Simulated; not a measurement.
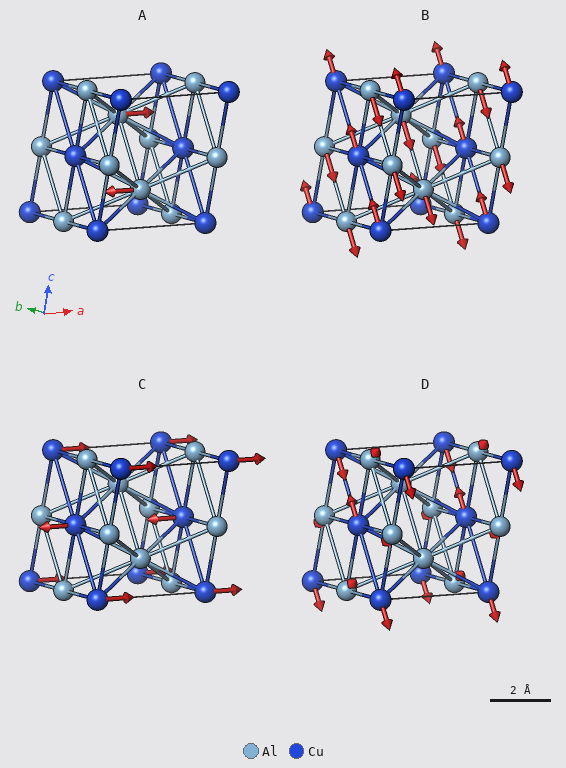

Four modes of crystalline Al$_{2}$Cu at the zone centre of a doubled cell, in no order. The red arrows are the displacements of the atoms (eigenvector over the root of the mass), of arbitrary overall length and sign. The picture is a ball-and-stick view of the cell of the calculation, seen slightly off an axis.

Computed with DFT r2SCAN, scalar-relativistic, plane waves, PAW. Set-up: plane-wave cutoff 500 eV; k-point mesh 12 × 10 × 10; occupations gaussian; smearing width 0.15 eV; no spin polarisation.

Question: Rank the modes by frequency, softest first.

Answer: D (114 cm⁻¹), C (157 cm⁻¹), B (242 cm⁻¹), A (326 cm⁻¹). D, non-degenerate: Atoms of one kind move against one another, with no net shift of any sublattice; the kinetic energy is shared as Cu 85 %, Al 15 %. C, non-degenerate: The Al atoms stay at rest; all motion is along a of the drawn cell; atoms of one kind move against one another, with no net shift of their sublattice. B, non-degenerate: The Al sublattice moves against the Cu sublattice, along [0 1 1] of the drawn cell; the kinetic energy is shared as Al 54 %, Cu 46 %. A, non-degenerate: The Cu atoms stay at rest; all motion is along a of the drawn cell; atoms of one kind move against one another, with no net shift of their sublattice. The crystal is metallic in this run.

Time and hardware: the r2SCAN phonon run behind this took 2.6 min of wall time on 2 threads of AMD EPYC 9R45 (Zen 5), with a peak memory of 1.7 GiB. Launch command: `dft run input.yaml --threads 2 --pin off --max-ram 5120MiB --backend cpu --events-out ev --progress --plain --runs-dir out`. The host was shared, so the time is rough. The program was a development build.
